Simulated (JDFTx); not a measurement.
# Electronic-structure run, with input and output: HgSe

The run: band-structure run of HgSe (F-43m, 2 atoms in the cell). Method and program: Kohn-Sham DFT of a periodic cell, LDA, PseudoDojo-SR-LDA-0.4.1-standard, no spin polarisation (JDFTx 1.7.0 (patched build)).

The structure derives from an entry of the Crystallography Open Database.

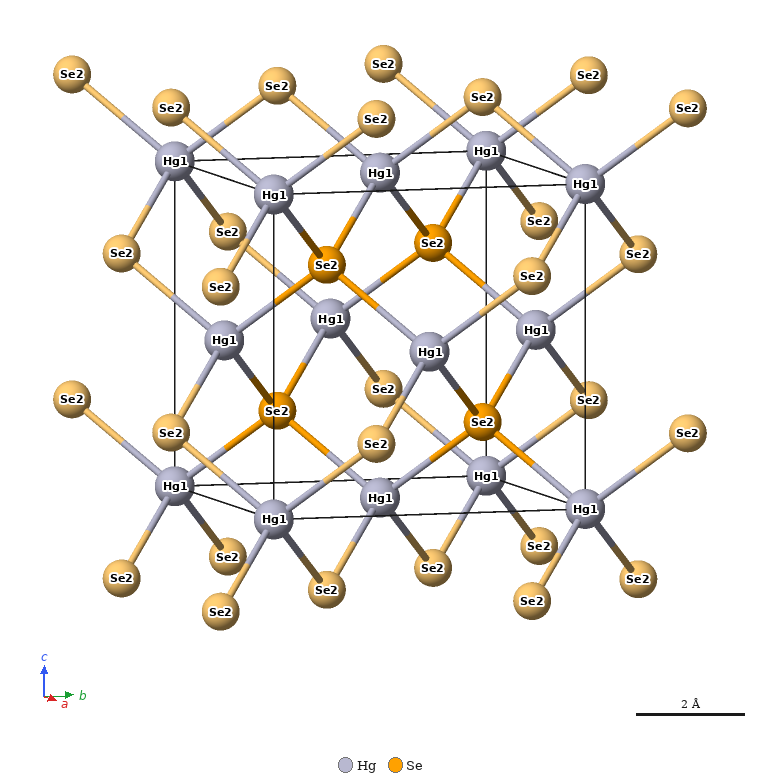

**Figure 1.** The structure as given in the input (ball-and-stick view of the cell 4 times as large as that of the calculation, set on its symmetry axes, seen slightly off an axis; neighbours outside the cell are drawn fainter; atoms are numbered from 1 in the order of the input). An atom can appear more than once, as a periodic image.

Key numbers:

```json
{"quantity": "outcome", "value": "converged"}
{"quantity": "space group (tolerance 0.01 Å)", "value": "F-43m (216)"}
{"quantity": "electrons treated", "value": "36"}
{"quantity": "Fermi energy", "value": "8.861 eV"}
{"quantity": "gap on the band path", "value": "0.00 eV"}
{"quantity": "hardware", "value": "1 thread of Intel Xeon @ 2.50GHz (Skylake/Cascade Lake), 64 GiB of memory available, shared host"}
{"quantity": "wall time", "value": "72 s"}
{"quantity": "peak memory", "value": "0.19 GiB"}
```

Notes:

Spin–orbit coupling is left out, which matters for Hg.

Input file:
```
lattice \
    0.0000000000     3.0390000000     3.0390000000 \
    3.0390000000     0.0000000000     3.0390000000 \
    3.0390000000     3.0390000000     0.0000000000
latt-scale 1.889726124626 1.889726124626 1.889726124626
coords-type Lattice
ion Hg     0.0000000000     0.0000000000     0.0000000000 1
ion Se     0.7500000000     0.7500000000     0.7500000000 1

ion-species pseudo/Hg.upf
ion-species pseudo/Se.upf
elec-cutoff 43 344
elec-ex-corr lda-PW
elec-smearing Fermi 0.0018374661
elec-n-bands 25
electronic-minimize nIterations 30 energyDiffThreshold 1e-06
davidson-band-ratio 1.3
forces-output-coords Cartesian
include path.kpoints
symmetries none
fix-electron-density run.$VAR

dump-name bands.$VAR
dump End Ecomponents EigStats BandEigs Kpoints Forces
```

File path.kpoints:
```
kpoint +0.0000000000 +0.0000000000 +0.0000000000 0.020000000000
kpoint +0.0714285714 +0.0000000000 +0.0714285714 0.020000000000
kpoint +0.1428571429 +0.0000000000 +0.1428571429 0.020000000000
kpoint +0.2142857143 +0.0000000000 +0.2142857143 0.020000000000
kpoint +0.2857142857 +0.0000000000 +0.2857142857 0.020000000000
kpoint +0.3571428571 +0.0000000000 +0.3571428571 0.020000000000
kpoint +0.4285714286 +0.0000000000 +0.4285714286 0.020000000000
kpoint +0.5000000000 +0.0000000000 +0.5000000000 0.020000000000
kpoint +0.5000000000 +0.0833333333 +0.5833333333 0.020000000000
kpoint +0.5000000000 +0.1666666667 +0.6666666667 0.020000000000
kpoint +0.5000000000 +0.2500000000 +0.7500000000 0.020000000000
kpoint +0.4375000000 +0.3125000000 +0.7500000000 0.020000000000
kpoint +0.3750000000 +0.3750000000 +0.7500000000 0.020000000000
kpoint +0.3281250000 +0.3281250000 +0.6562500000 0.020000000000
kpoint +0.2812500000 +0.2812500000 +0.5625000000 0.020000000000
kpoint +0.2343750000 +0.2343750000 +0.4687500000 0.020000000000
kpoint +0.1875000000 +0.1875000000 +0.3750000000 0.020000000000
kpoint +0.1406250000 +0.1406250000 +0.2812500000 0.020000000000
kpoint +0.0937500000 +0.0937500000 +0.1875000000 0.020000000000
kpoint +0.0468750000 +0.0468750000 +0.0937500000 0.020000000000
kpoint +0.0000000000 +0.0000000000 +0.0000000000 0.020000000000
kpoint +0.0833333333 +0.0833333333 +0.0833333333 0.020000000000
kpoint +0.1666666667 +0.1666666667 +0.1666666667 0.020000000000
kpoint +0.2500000000 +0.2500000000 +0.2500000000 0.020000000000
kpoint +0.3333333333 +0.3333333333 +0.3333333333 0.020000000000
kpoint +0.4166666667 +0.4166666667 +0.4166666667 0.020000000000
kpoint +0.5000000000 +0.5000000000 +0.5000000000 0.020000000000
kpoint +0.5250000000 +0.4500000000 +0.5250000000 0.020000000000
kpoint +0.5500000000 +0.4000000000 +0.5500000000 0.020000000000
kpoint +0.5750000000 +0.3500000000 +0.5750000000 0.020000000000
kpoint +0.6000000000 +0.3000000000 +0.6000000000 0.020000000000
kpoint +0.6250000000 +0.2500000000 +0.6250000000 0.020000000000
kpoint +0.5625000000 +0.2500000000 +0.6875000000 0.020000000000
kpoint +0.5000000000 +0.2500000000 +0.7500000000 0.020000000000
kpoint +0.5000000000 +0.2916666667 +0.7083333333 0.020000000000
kpoint +0.5000000000 +0.3333333333 +0.6666666667 0.020000000000
kpoint +0.5000000000 +0.3750000000 +0.6250000000 0.020000000000
kpoint +0.5000000000 +0.4166666667 +0.5833333333 0.020000000000
kpoint +0.5000000000 +0.4583333333 +0.5416666667 0.020000000000
kpoint +0.5000000000 +0.5000000000 +0.5000000000 0.020000000000
kpoint +0.4791666667 +0.4791666667 +0.5416666667 0.020000000000
kpoint +0.4583333333 +0.4583333333 +0.5833333333 0.020000000000
kpoint +0.4375000000 +0.4375000000 +0.6250000000 0.020000000000
kpoint +0.4166666667 +0.4166666667 +0.6666666667 0.020000000000
kpoint +0.3958333333 +0.3958333333 +0.7083333333 0.020000000000
kpoint +0.3750000000 +0.3750000000 +0.7500000000 0.020000000000
kpoint +0.6250000000 +0.2500000000 +0.6250000000 0.020000000000
kpoint +0.5833333333 +0.1666666667 +0.5833333333 0.020000000000
kpoint +0.5416666667 +0.0833333333 +0.5416666667 0.020000000000
kpoint +0.5000000000 +0.0000000000 +0.5000000000 0.020000000000
```

Command:
```bash
jdftx -c 1 -i bands.in -o bands.out
```

Output:
```
*************** JDFTx 1.7.0 (patched build) ***************

Input parsed successfully to the following command list (including defaults):
[... the input with its defaults ...]

---------- Initializing the Grid ----------
R =
[            0      5.74288      5.74288  ]
[      5.74288            0      5.74288  ]
[      5.74288      5.74288            0  ]
unit cell volume = 378.808
G =
[  -0.547042   0.547042   0.547042  ]
[   0.547042  -0.547042   0.547042  ]
[   0.547042   0.547042  -0.547042  ]
Minimum fftbox size, Smin = [  68  68  68  ]
Chosen fftbox size, S = [  70  70  70  ]

---------- Initializing tighter grid for wavefunction operations ----------
R =
[            0      5.74288      5.74288  ]
[      5.74288            0      5.74288  ]
[      5.74288      5.74288            0  ]
unit cell volume = 378.808
G =
[  -0.547042   0.547042   0.547042  ]
[   0.547042  -0.547042   0.547042  ]
[   0.547042   0.547042  -0.547042  ]
Minimum fftbox size, Smin = [  48  48  48  ]
Chosen fftbox size, S = [  48  48  48  ]

---------- Exchange Correlation functional ----------
Initalized Slater LDA exchange.
Initalized Perdew-Wang LDA correlation.

---------- Setting up pseudopotentials ----------
Width of ionic core gaussian charges (only for fluid interactions / plotting) set to 0

Reading pseudopotential file 'pseudo/Hg.upf':
  'Hg' pseudopotential, 'SLA  PW   NOGX NOGC' functional
  Generated using ONCVPSP code by D. R. Hamann
  20 valence electrons, 4 orbitals, 7 projectors, 1001 radial grid points, with lMax = 3
    5S    l: 0   occupation:  2.0   eigenvalue: -4.356959
    5P    l: 1   occupation:  6.0   eigenvalue: -2.453404
    5D    l: 2   occupation: 10.0   eigenvalue: -0.370031
    6S    l: 0   occupation:  2.0   eigenvalue: -0.261959
  Core radius for overlap checks: 1.57 bohrs.

Reading pseudopotential file 'pseudo/Se.upf':
  'Se' pseudopotential, 'SLA  PW   NOGX NOGC' functional
  Generated using ONCVPSP code by D. R. Hamann
  16 valence electrons, 3 orbitals, 6 projectors, 1001 radial grid points, with lMax = 2
    3D    l: 2   occupation: 10.0   eigenvalue: -1.961952
    4S    l: 0   occupation:  2.0   eigenvalue: -0.642496
    4P    l: 1   occupation:  4.0   eigenvalue: -0.244581
  Core radius for overlap checks: 1.82 bohrs.

Initialized 2 species with 2 total atoms.

Folded 50 k-points by 1x1x1 to 50 k-points.

---------- Setting up k-points, bands, fillings ----------
No reducable k-points.
Computing the number of bands and number of electrons
Calculating initial fillings.
nElectrons:  36.000000   nBands: 25   nStates: 50

----- Setting up reduced wavefunction bases (one per k-point) -----
average nbasis = 5095.680 , ideal nbasis = 5101.705

---------- Setting up ewald sum ----------
Optimum gaussian width for ewald sums = 2.608316 bohr.
Real space sum over 1331 unit cells with max indices [  5  5  5  ]
Reciprocal space sum over 2197 terms with max indices [  6  6  6  ]

---------- Allocating electronic variables ----------
Reading n from file 'run.n' ... done
Initializing wave functions:  linear combination of atomic orbitals
Note: number of bands (25) exceeds available atomic orbitals (19)

----------- Band structure minimization -------------
Minimization will be done independently for each quantum number.

---- Minimization of quantum number:     0  [ +0.0000000 +0.0000000 +0.0000000 ]  0.040000000 ----
BandDavidson: Iter:   0  Eband: -0.425655070816144
BandDavidson: Iter:   1  Eband: -0.466960754309818  dEband: -4.130568e-02
BandDavidson: Iter:   2  Eband: -0.475627435923776  dEband: -8.666682e-03
BandDavidson: Iter:   3  Eband: -0.476554858541084  dEband: -9.274226e-04
[... 679 lines of inner loops ...]
BandDavidson: Iter:  10  Eband: -0.470741944469911  dEband: -1.897322e-06
BandDavidson: Iter:  11  Eband: -0.470742841541111  dEband: -8.970712e-07
BandDavidson: Converged (dEband<1.000000e-06)
	FillingsUpdate:  mu: +0.325471826  nElectrons: 36.000000
WARNING: these k-points are no uniform mesh, so that mu and the fillings of partly filled bands are only those of these points: take mu from the calculation that made the density or potential.

Dumping 'bands.eigStats' ...
	eMin: -3.896820 at state 19 ( [ +0.046875 +0.046875 +0.093750 ] spin 0 )
	HOMO: +0.323630 at state 0 ( [ +0.000000 +0.000000 +0.000000 ] spin 0 )
	mu  : +0.325472
	LUMO: +0.334404 at state 19 ( [ +0.046875 +0.046875 +0.093750 ] spin 0 )
	eMax: +0.825230 at state 5 ( [ +0.357143 +0.000000 +0.357143 ] spin 0 )
	HOMO-LUMO gap: +0.010775
	Optical gap  : +0.011962 at state 19 ( [ +0.046875 +0.046875 +0.093750 ] spin 0 )
Done!
```
